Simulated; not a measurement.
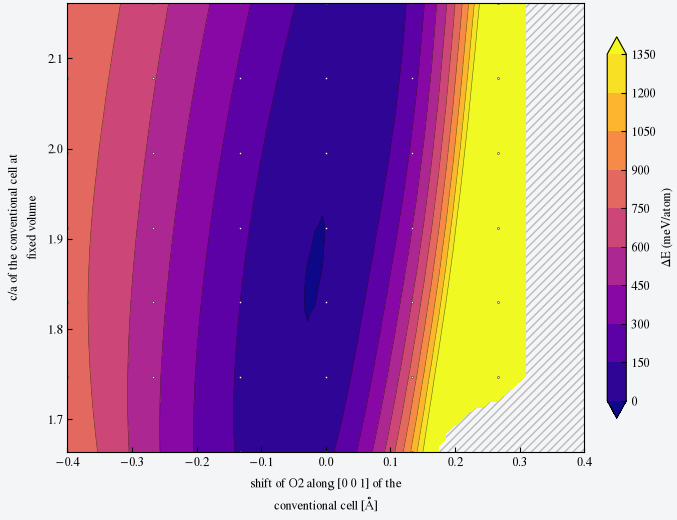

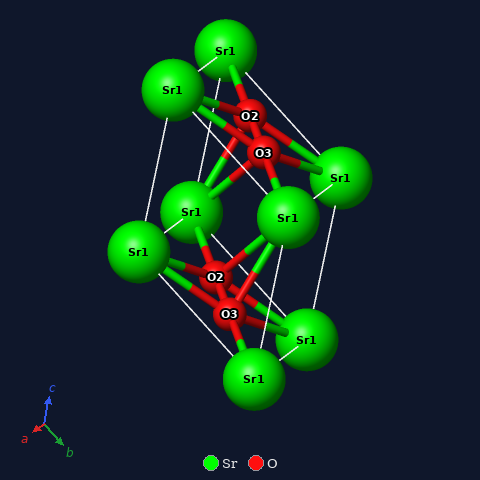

Energy landscape of SrO2 (I4/mmm, No. 139; 3 atoms in the cell). 
- The energy is mapped over a free internal coordinate and the cell.
- Coordinates scanned: (1) shift of O2 along [0 0 1] of the conventional cell, Cartesian (0 0 1), its symmetry partners moved as symmetry demands (measured in the relaxed cell); (2) c/a of the conventional cell at fixed volume.
- Nothing is relaxed (all other coordinates fixed).
- The grid has 7 × 7 points. At 8 points there is no value (left out of the scan, as a rule where atoms come close).
- Points are written as (first, second).
- All energies are given in meV/atom relative to the lowest grid point.
- The band gap closes in part of the range.
- The calculation used DFT PBE, scalar-relativistic, plane waves, PAW. Settings: cutoff 520 eV, k-mesh 10×10×10, gaussian smearing 0.05 eV, no spin polarisation.

In the figure: filled contours, dots at the grid points, one colour for all values above the top of the scale, hatched blanks where no value was computed. Between grid points the surface is interpolated. The second picture is the structure at the lowest point

Summarise what can be read from the map.

Answer. The lowest grid point is at (0.000 Å, 1.912). The highest grid point, (0.267 Å, 1.747), lies 4640 meV/atom above the lowest.

Each point was launched as `dft run input.yaml --threads 1 --pin off --max-ram 2048MiB --backend cpu --events-out ev --progress --plain --runs-dir out`. Time for the 41 points that were run: 3.8 min on 1 thread of Arm Neoverse V1, with other jobs on the host.
